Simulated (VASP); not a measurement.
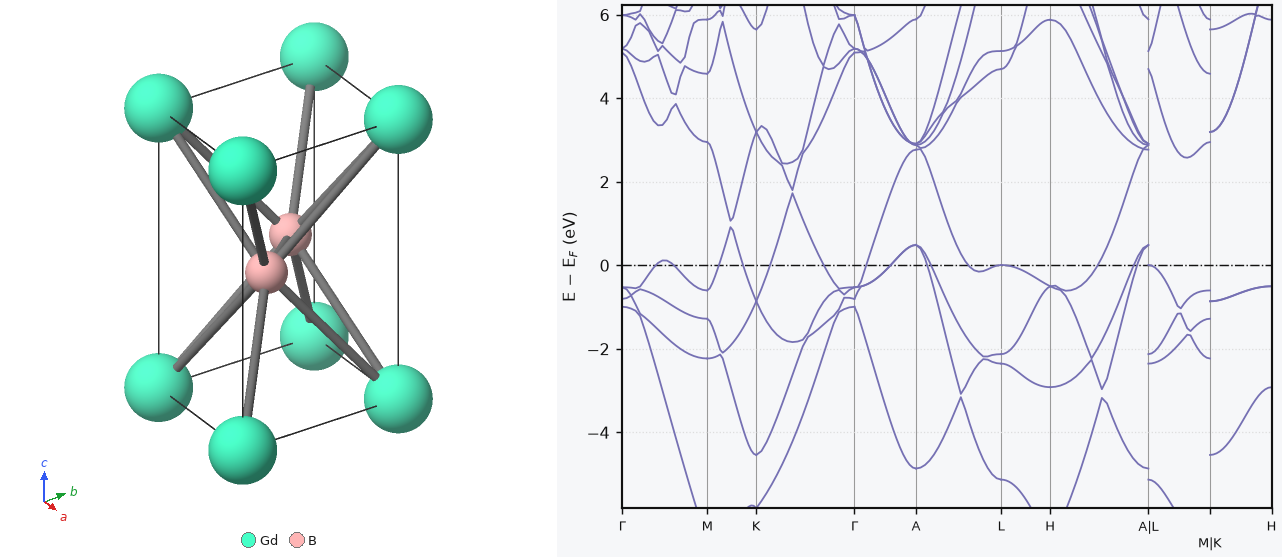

What does this figure show?

Band structure of AlB2-type GdB₂, space group P6/mmm, 3 atoms in the cell, volume scaled by a factor 1.04 (a = 3.345 Å, c = 3.998 Å (hexagonal axes)), beside the structure. Computed with VASP 6.6.1: PBE with dDsC dispersion, VASP PAW PBE potentials, release 64 (Gd_3, B), 4f in core, collinear spin, ferromagnetic start that ends with little or no moment, no spin-orbit coupling, 9×9×7 k mesh, 600 eV cutoff, Gaussian smearing of 0.01 eV. Energies are counted from the Fermi level.

A metal: 3 bands cross the Fermi level along this path. At K the nearest levels lie 0.86 eV below and 3.19 eV above the Fermi level.

The 4f electrons are frozen in the core as for a trivalent ion, so they carry no moment and show no levels. Spin-orbit coupling is left out, which matters for Gd. The cell comes from a database of computed structures, and whether it is the stable form of this composition wasn't checked.

The VASP run behind this (3 atoms in its input) took 88 s of wall time on one MPI rank of Intel Xeon 6975P-C (Granite Rapids). Launch command: `mpirun -np 1 vasp_std > vasp.out`. The host was shared with other jobs.
